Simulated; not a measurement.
## Electronic structure of Ga₁₅P₁₆Pb (cell charge +1, with a compensating background) (cell with a defect) in real space

The calculation's input:

```
crystal:
  lattice:
    - [-5.4384489115, 5.4384489115, -5.4384489115]
    - [-5.4384489115, -5.4384489115, 5.4384489115]
    - [5.4384489115, 5.4384489115, 5.4384489115]
  atoms:
    - { symbol: Pb, position: [0.25, 0.25, 0.5] }
    - { symbol: Ga, position: [-0.0043525052, 0.5032444183, 0.5] }
    - { symbol: Ga, position: [-0.0043525052, 0.25, 0.7532444183] }
    - { symbol: Ga, position: [0.75, 0.75, 0.5] }
    - { symbol: Ga, position: [0.7575969235, 0.5043525052, 0.7543525052] }
    - { symbol: Ga, position: [0.75, 0.25, 0.0] }
    - { symbol: Ga, position: [0.5032444183, -0.0043525052, 0.5] }
    - { symbol: Ga, position: [0.5043525052, 0.7575969235, 0.7543525052] }
    - { symbol: Ga, position: [0.5043525052, 0.5043525052, 0.0075969235] }
    - { symbol: Ga, position: [0.5032444183, 0.25, 0.2456474948] }
    - { symbol: Ga, position: [0.25, -0.0043525052, 0.7532444183] }
    - { symbol: Ga, position: [0.25, 0.75, 0.0] }
    - { symbol: Ga, position: [0.25, 0.5032444183, 0.2456474948] }
    - { symbol: Ga, position: [-0.0032444183, -0.0032444183, -0.0075969235] }
    - { symbol: Ga, position: [-0.0032444183, 0.7424030765, 0.2467555817] }
    - { symbol: Ga, position: [0.7424030765, -0.0032444183, 0.2467555817] }
    - { symbol: P, position: [-0.0278409126, -0.0278409126, 0.2221590874] }
    - { symbol: P, position: [0.7521614084, 0.25, 0.2484051393] }
    - { symbol: P, position: [0.7521614084, -0.0015948607, 0.5] }
    - { symbol: P, position: [0.5015948607, 0.5015948607, 0.2537562691] }
    - { symbol: P, position: [0.5278409126, 0.25, 0.5] }
    - { symbol: P, position: [0.5015948607, 0.0037562691, 0.7515948607] }
    - { symbol: P, position: [0.25, 0.7521614084, 0.2484051393] }
    - { symbol: P, position: [0.25, 0.5278409126, 0.5] }
    - { symbol: P, position: [0.25, 0.25, 0.7778409126] }
    - { symbol: P, position: [0.25, -0.0015948607, 0.0021614084] }
    - { symbol: P, position: [-0.0015948607, 0.7521614084, 0.5] }
    - { symbol: P, position: [0.0037562691, 0.5015948607, 0.7515948607] }
    - { symbol: P, position: [-0.0015948607, 0.25, 0.0021614084] }
    - { symbol: P, position: [0.7478385916, 0.7478385916, 0.7462437309] }
    - { symbol: P, position: [0.7478385916, 0.4962437309, -0.0021614084] }
    - { symbol: P, position: [0.4962437309, 0.7478385916, -0.0021614084] }
  host:
    lattice:
      - [0.0, 2.7192244558, 2.7192244558]
      - [2.7192244558, 0.0, 2.7192244558]
      - [2.7192244558, 2.7192244558, 0.0]
    atoms:
      - { symbol: Ga, position: [0.0, 0.0, 0.0] }
      - { symbol: P, position: [0.25, 0.25, 0.25] }
total_charge: 1
basis:
  ecutwfc: 420
  xc_grid: 2
kpoints:
  mp_grid: { grid: [2, 2, 2], shift: [0.5, 0.5, 0.5] }
hamiltonian:
  xc: pbesol
scf:
  occupations: { method: gaussian, width: 0.02 }
output:
  forces: true
  stress: false
  eigenvalues: true
  charged_corrections:
    defect_position: [0.25, 0.25, 0.5]
    epsilon: [[12.621, 0.0, 0.0], [0.0, 12.621, 0.0], [0.0, 0.0, 12.621]]
  write_density: true
  write_potential: true
  elf: true
  volumetric_format: npy
relax:
  adjacent_minimum: "off"
  f_tol: 0.03
  max_steps: 40
```

Launched as:

```sh
dft run input.yaml --threads 8 --pin off --max-ram 16384MiB --backend cpu --events-out ev --progress --plain --runs-dir out
```

The fields are those of the run's last geometry, not of the input's.

Computed with DFT PBEsol, scalar-relativistic, plane waves, PAW.

The density is the valence pseudo-density of a PAW calculation; it isn't the true density close to the nuclei.

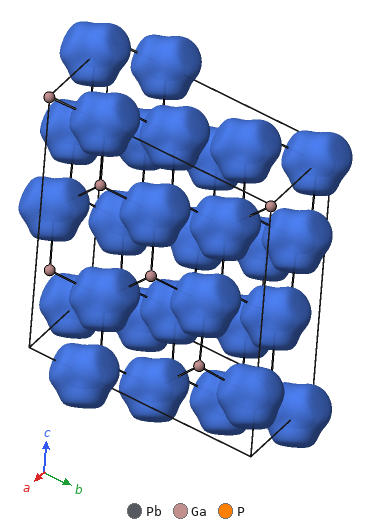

Figure 1. Isosurface of the electron localisation function at 0.65 (blue), seen slightly off an axis. Core shells and regions of very low density are left out. Sticks mark near contacts.

Identify the bonds, lone pairs and shells in this picture.

Answer. At this value the surface marks out 16 regions on P in which the atom's valence shell and bonds are merged, counted in one cell of 32 atoms. Regions shared between cells count once. Along the contacts the grid gives the following. Ga–P (2.34 Å): the ELF peaks at about 0.90 in the valence shell of P, 0.7 Å from its nucleus, and is about 0.75 at the midpoint. P–Pb (2.55 Å): the ELF peaks at about 0.85 in the valence shell of P, 0.8 Å from its nucleus, and is about 0.55 at the midpoint.

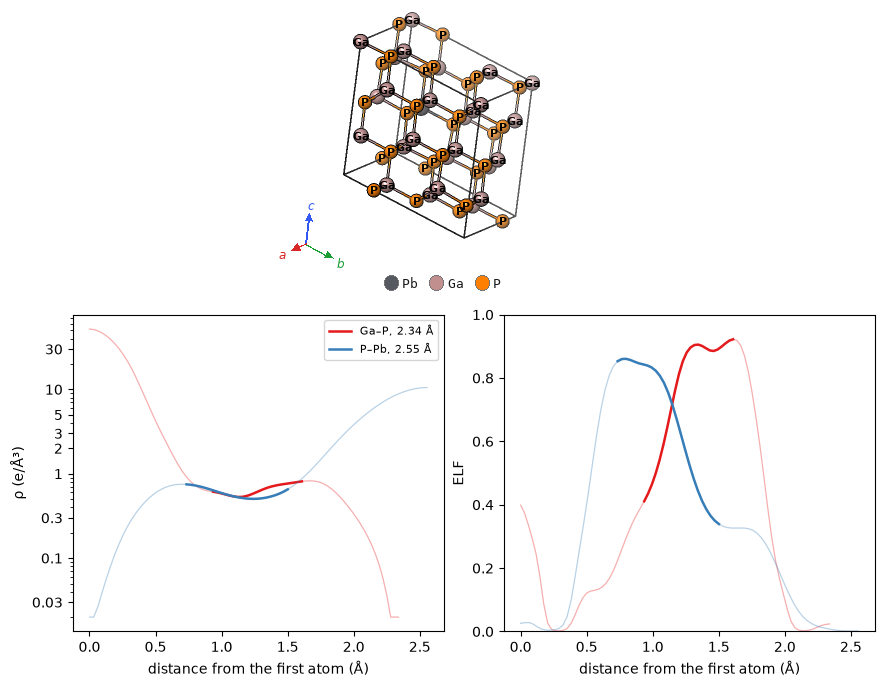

Figure 2. Valence electron density and electron localisation function along straight lines between neighbouring atoms. Thin, pale parts lie inside the atomic spheres. The structure is drawn too.

What can be read from the curves?

Answer. Ga–P (2.34 Å): the density is about 0.54 e/Å³ at the midpoint; the ELF peaks at about 0.90 in the valence shell of P, 0.7 Å from its nucleus, and is about 0.75 at the midpoint.
P–Pb (2.55 Å): the density is about 0.51 e/Å³ at the midpoint; the ELF peaks at about 0.85 in the valence shell of P, 0.8 Å from its nucleus, and is about 0.55 at the midpoint.

Does the calculation give a band gap?

Answer. It is gapped, with a Kohn–Sham gap of 1.9 eV on the k-point mesh, an upper bound to the gap of this method.

Cost: the PBEsol relaxation behind this (32 atoms in its input) took 20 s on 8 threads of AMD EPYC 7B13 (Zen 3), with a peak memory of 1.6 GiB. The machine was shared, and the program was a development build.
